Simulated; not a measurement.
# Phonon calculation, with input and output: HfO2

System: HfO2 (6 atoms in the cell).
Method: DFT PBE, scalar-relativistic, plane waves, PAW.

The structure comes from a database or a generator, so it may or may not be a known phase. The run did not end well. Figures and captions count atoms from 1; the log counts them from 0 in places.

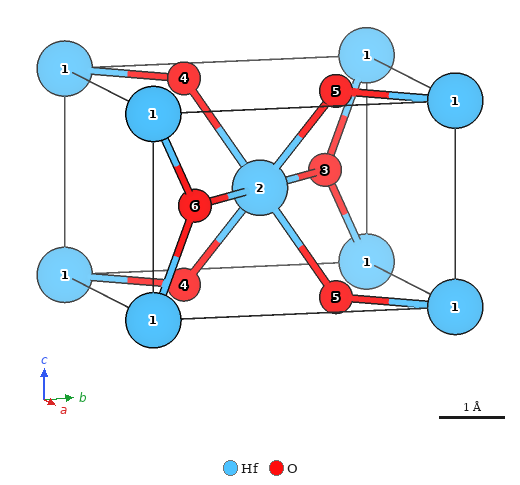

Fig. 1: The structure as given in the input (ball-and-stick view of the cell of the calculation, seen slightly off an axis; atoms are numbered from 1 in the order of the input). An atom can appear more than once, as a periodic image. Near neighbours in the periodic cell (some may lie outside the picture): Hf has 6 O at 2.10 to 2.11 Å; O has 3 Hf at 2.10 to 2.11 Å.

The input
```yaml
crystal:
  lattice:
    - [4.8807051869, 0.0, 0.0]
    - [0.0, 4.8807051869, 0.0]
    - [0.0, 0.0, 3.2374960409]
  atoms:
    - { symbol: Hf, position: [0.0, 0.0, 0.0] }
    - { symbol: Hf, position: [0.5, 0.5, 0.5] }
    - { symbol: O, position: [0.19481888, 0.80518112, 0.5] }
    - { symbol: O, position: [0.30518112, 0.30518112, 0.0] }
    - { symbol: O, position: [0.69481888, 0.69481888, 0.0] }
    - { symbol: O, position: [0.80518112, 0.19481888, 0.5] }
basis:
  ecutwfc: 420
kpoints:
  mp_grid: { grid: [6, 6, 8] }
hamiltonian:
  xc: pbe
scf:
  occupations: { method: fixed }
output:
  eigenvalues: true
phonons:
  method: dfpt
  dielectric: true
  rigid_motions: translations
  eigenvectors: true
  qmesh: [2, 2, 2]
  temperatures: { t_max: 1000, t_step: 100 }
  qpath:
    path:
      - [[0.0, 0.0, 0.0], [0.0, 0.5, 0.0], [0.5, 0.5, 0.0], [0.0, 0.0, 0.0], [0.0, 0.0, 0.5], [0.0, 0.5, 0.5], [0.5, 0.5, 0.5], [0.0, 0.0, 0.5]]
      - [[0.0, 0.5, 0.0], [0.0, 0.5, 0.5]]
      - [[0.5, 0.5, 0.0], [0.5, 0.5, 0.5]]
    npoints: 8
```

Launch command:
```bash
dft run input.yaml --threads 1 --pin off --max-ram 2560MiB --backend cpu --events-out ev --progress --plain --runs-dir out
```

What the program printed
```
Warning: phonons: the dynamical matrix that this run interpolates holds no multipole term above the dipole-dipole one, and a site of this crystal is no centre of inversion, so its interpolated transverse optical and acoustic branches and sound speeds can stay off near Gamma, and the density of states and the thermodynamics with them. What a run solves at a wave vector of phonons.qpoints, Gamma apart, where the deck admits one, is free of this, and under fd what a larger phonons.supercell samples
Engine: dft, x86_64-unknown-linux-gnu
Pseudopotentials: kind: paw
Pseudopotential: Hf, paw, valence charge 26, recommended cutoff 420 eV (normal), Hf.paw
Pseudopotential: O, paw, valence charge 6, recommended cutoff 420 eV (normal), O.paw
Functional definition: PBE
  parameter kappa = 0.804
  parameter beta = 0.06672455060314922
  exchange = pbe_x(kappa = kappa, mu = beta*pi^2/3)
  correlation = pbe_c(beta = beta)
Crystal: 6 atoms, lattice volume = 77.121 Å³
Basis set: ecut = 420 eV, 1503 PW (Γ), exchange–correlation on 72×72×48 points (8 copies of the dense FFT grid, shifted against one another)
Bands: 46, of which v1, the nominal top of the filled ones, is band 38 counted from 1 (37 counted from 0)
Symmetry: 16 space group operations
k-points: 148 of 288 (irreducible under 1 space group operation, time reversal used)
Non-local potential: Hf, projectors of the file, l = 0: 3, l = 1: 2, l = 2: 2, l = 3: 3
Non-local potential: O, projectors of the file, l = 0: 2, l = 1: 2, l = 2: 1
PAW form: soft (Blöchl's): semilocal exchange-correlation on the pseudo side does not see the compensation charge
PAW one-centre angular grid: Hf, 590 points (default); XC on 64 Gauss nodes
PAW one-centre angular grid: O, 110 points (default); XC on 64 Gauss nodes
Initial density: superposition of atomic densities (neutral atoms: chi_scale 0, normalization atom), corrected by the library's trained network
Initial wavefunctions: pseudopotential atomic-orbital guess
Functional: x = pbe(κ = 0.804, μ = 0.2195149727645171), c = pbe(β = 0.06672455060314922)
SCF iter   1: F=—  HF=-33723.205934 eV  |F-HF|=—  |Δ(HF+E_count)|=         —  Δρ=2.96e-3  dr2=5.64e-3  ethr=1.77e-3  ⟨swp⟩=3.4  Hψ=19259  notcnv=0  defer=522
preconditioner: auto → Resta (q_TF=auto, 2.722 Å⁻¹)  ε∞=5.0  [insulator: Δε(μ)=3.931 eV  Ē_g=17.865 eV  n_scr=30 (ndim 8)  ℏωp=35.9 eV  f_vac=0.094  ε∞_Penn≈5.0]
SCF iter   2: F=—  HF=-33723.206182 eV  |F-HF|=—  |Δ(HF+E_count)|=   2.49e-4  Δρ=1.50e-3  dr2=1.26e-3  ethr=7.42e-6  ⟨swp⟩=2.0  Hψ=12729  notcnv=0  defer=888
SCF iter   3: F=—  HF=-33723.206329 eV  |F-HF|=—  |Δ(HF+E_count)|=   1.46e-4  Δρ=6.53e-4  dr2=3.40e-4  ethr=1.65e-6  ⟨swp⟩=2.0  Hψ=8634  notcnv=0  defer=866
SCF iter   4: F=—  HF=-33723.206380 eV  |F-HF|=—  |Δ(HF+E_count)|=   5.10e-5  Δρ=1.45e-4  dr2=1.28e-5  ethr=4.47e-7  ⟨swp⟩=2.0  Hψ=11823  notcnv=0  defer=611
SCF iter   5: F=—  HF=-33723.206379 eV  |F-HF|=—  |Δ(HF+E_count)|=   5.71e-7  Δρ=7.75e-5  dr2=3.27e-6  ethr=1.69e-8  ⟨swp⟩=2.0  Hψ=11559  notcnv=0  defer=247
SCF iter   6: F=—  HF=-33723.206380 eV  |F-HF|=—  |Δ(HF+E_count)|=   4.26e-7  Δρ=3.16e-5  dr2=6.94e-7  ethr=4.31e-9  ⟨swp⟩=2.3  Hψ=10912  notcnv=0  defer=245
SCF iter   7: F=—  HF=-33723.206380 eV  |F-HF|=—  |Δ(HF+E_count)|=   4.28e-7  Δρ=7.18e-6  dr2=4.55e-8  ethr=9.14e-10  ⟨swp⟩=2.3  Hψ=11245  notcnv=0  defer=245
SCF iter   8: F=—  HF=-33723.206380 eV  |F-HF|=—  |Δ(HF+E_count)|=   2.59e-8  Δρ=1.18e-6  dr2=1.91e-9  ethr=5.98e-11  ⟨swp⟩=2.0  Hψ=11413  notcnv=0  defer=245
SCF iter   9: F=-33723.206380 eV  HF=-33723.206380 eV  |F-HF|=1.46e-11  |Δ(HF+E_count)|=   1.05e-9  Δρ=2.43e-7  dr2=4.84e-11  ethr=1.00e-12  ⟨swp⟩=12.0  Hψ=44666  notcnv=0
SCF 1 converged in 9 iterations: F = -33723.206380 eV  dr2 = 4.84e-11
  greatest PAW one-centre occupation: 0.999 electrons in one spin orbital (limit 2), on the Hf atom at site 1 (counted from 0), in its partial waves of l = 0
DFPT response loops at Γ: preconditioner auto → none (the input reference at scf.mixing.eps_inf says where Resta's filter doesn't serve); β = 0.50; Broyden in place of MSR1
the response loops of the zone centre start from zero, take more passes and end by a threshold: the memory limit or budget leaves too little room for the subspace of the ground state's own states beside the solves, or none could be made (phonons.method)
── the response to a field inside a basis, on 6×6×8 k-points: an SCF that follows is theirs, and a resumed run solves both again ──
Bands: 39, of which v1, the nominal top of the filled ones, is band 38 counted from 1 (37 counted from 0)
k-points: 24 of 288
Initial density: handed on by an earlier stage of this run
Initial wavefunctions: pseudopotential atomic-orbital guess (no wavefunctions were taken with the density)
Eigensolver: Dense (24 Hₖ)
SCF iter   1: F=—  HF=-33723.144186 eV  |F-HF|=—  |Δ(HF+E_count)|=         —  Δρ=4.55e-4  dr2=2.98e-5  ethr=1.00e-1
preconditioner: auto → Resta (q_TF=auto, 2.722 Å⁻¹)  ε∞=6.0  [insulator: Δε(μ)=4.136 eV  Ē_g=16.122 eV  n_scr=30 (ndim 8)  ℏωp=35.9 eV  f_vac=0.097  ε∞_Penn≈6.0]
SCF iter   2: F=—  HF=-33723.144195 eV  |F-HF|=—  |Δ(HF+E_count)|=   8.92e-6  Δρ=2.21e-4  dr2=1.35e-5  ethr=3.92e-8
SCF iter   3: F=—  HF=-33723.144199 eV  |F-HF|=—  |Δ(HF+E_count)|=   4.75e-6  Δρ=1.22e-4  dr2=2.67e-6  ethr=1.77e-8
SCF iter   4: F=—  HF=-33723.144202 eV  |F-HF|=—  |Δ(HF+E_count)|=   2.65e-6  Δρ=2.56e-5  dr2=1.32e-7  ethr=3.51e-9
SCF iter   5: F=-33723.144202 eV  HF=-33723.144202 eV  |F-HF|=9.09e-9  |Δ(HF+E_count)|=   8.48e-8  Δρ=5.35e-6  dr2=1.77e-8  ethr=1.73e-10
SCF 1 converged in 5 iterations: F = -33723.144202 eV  dr2 = 1.77e-8
DFPT response loops at Γ: mixed as the last ones told, above
NSCF: frozen V_eff on 50 k-points
NSCF: frozen V_eff on 200 k-points
DFPT response loops at q = (0, 0, -0.5) (fractional): preconditioner auto → Resta (q_TF=auto, 2.722 Å⁻¹)  ε∞=3.9 (no band partly filled); β = 1.00, the filter's whole step (`scf.mixing.beta` (0.50) is not read by the response loops at its default; to damp them type it under 1.00, their step now; it binds the ground state too); Broyden in place of MSR1
NSCF: frozen V_eff on 200 k-points
DFPT response loops at q = (0, -0.5, 0) (fractional): mixed as the last ones told, above
NSCF: frozen V_eff on 200 k-points
DFPT response loops at q = (0, -0.5, -0.5) (fractional): mixed as the last ones told, above
NSCF: frozen V_eff on 200 k-points
DFPT response loops at q = (-0.5, -0.5, 0) (fractional): mixed as the last ones told, above
NSCF: frozen V_eff on 200 k-points
DFPT response loops at q = (-0.5, -0.5, -0.5) (fractional): preconditioner auto → none (the input reference at scf.mixing.eps_inf says where Resta's filter doesn't serve); β = 0.50; Broyden in place of MSR1
```

What the run reported

| quantity | value |
| --- | --- |
| outcome | stopped at the time limit |
| space group (tolerance 0.01 Å) | P4₂/mnm (136) |
| hardware | 1 thread of Intel Xeon @ 2.50GHz (Skylake/Cascade Lake), 189 GiB of memory available, shared host |
| wall time | 46 min |
| peak memory | 2 GiB |

The run was cut off by its time limit, so the output is incomplete.
